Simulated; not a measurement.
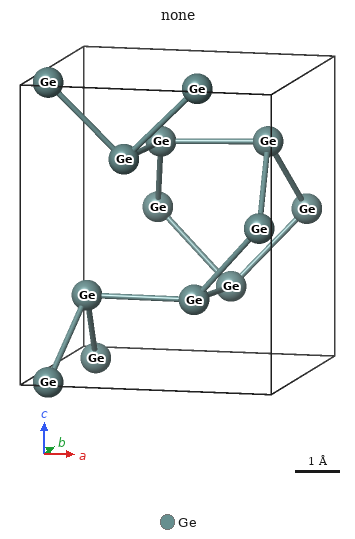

A crystal of Ge (set up in P4_32_12), relaxed (cell and atoms) with several dispersion corrections. The picture shows the result with none. The picture is a ball-and-stick view of the cell of the calculation, seen slightly off an axis.

Computed with an electronic-structure code: PBEsol, built-in PAW. Settings: plane-wave cutoff 420 eV; k-point mesh 5 × 5 × 4; occupations fermi-dirac; smearing width 0.05 eV; no spin polarisation; cell and atoms relaxed; force threshold 0.01 eV/Å.

| dispersion correction | volume (Å³/atom) | a (Å) | c (Å) |
| --- | --- | --- | --- |
| none | 20.377 | 5.929 | 6.956 |
| D4 | ? | ? | ? |
| D3(BJ)-ATM | 19.650 | 5.874 | 6.833 |
| D3(BJ) | 19.568 | 5.868 | 6.819 |

One row is withheld. What does the calculation give there?

With D4 the volume falls between D3(BJ)-ATM (19.650) and none (20.377). The calculation gives 19.862 Å³/atom (a = 5.891 Å, c = 6.867 Å). In order of volume: D3(BJ) < D3(BJ)-ATM < D4 < none; the spread is 4.1 %.

Whether another phase lies lower wasn't checked.

Cost: 4 timed runs behind this (inputs of 12 atoms) took 55 to 69 s of wall time each, on 4 threads of Arm Neoverse V2. Among them: PBEsol+D3(BJ) cell relaxation, 56 s; PBEsol+D4 cell relaxation, 57 s; PBEsol cell relaxation, 69 s. This isn't a like-for-like benchmark. The hosts were shared, so the times are rough. The program was a development build.
